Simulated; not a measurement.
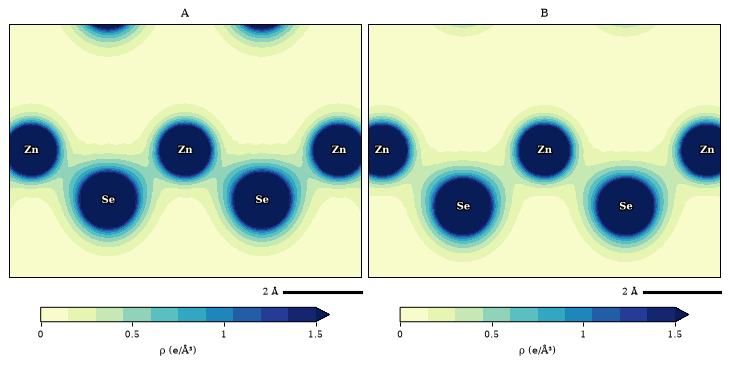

ZnSe. The valence charge density (pseudo) of two cells that differ in size and shape, on the (011̄) plane of each (indices in the axes of the calculation cell), at one length scale and on one colour scale: B has 26.6 Å³ an atom and A 20.8.

Space group I-4m2.

These are results of an electronic-structure code, DFT r2SCAN, scalar-relativistic, plane waves, PAW, not measurements.

Core electrons are frozen (PAW), and the valence fields are smoothed inside the atomic spheres.

The larger cell:

```
Zn Se
1.0
     0.00000    2.94626    3.05958
     2.94626    0.00000    3.05958
     2.94626    2.94626    0.00000
Zn Se
1 1
Direct
  0.00000 0.00000 0.00000
  0.75000 0.75000 0.75000
```

The smaller cell: a = 4.019 Å, b = 4.019 Å, c = 3.686 Å, α = 62.71°, β = 62.71°, γ = 54.59°.

**What changes from the larger cell to the smaller?**

From the larger cell to the smaller, the shortest Zn–Se contact goes from 2.58 to 2.40 Å, and the density at its midpoint from 0.38 to 0.52 e/Å³; the pressure goes from −7 to 7 GPa; the Kohn–Sham gap goes from 1.2 eV to 1.8 eV.

Time and hardware: of two timed runs behind this (r2SCAN single point; inputs of 2 atoms), the shorter took 3.5 s of wall time and the longer 4 s, on 2 threads of Intel Xeon 6975P-C (Granite Rapids). The hosts were shared, so the times are rough. The program was a development build.
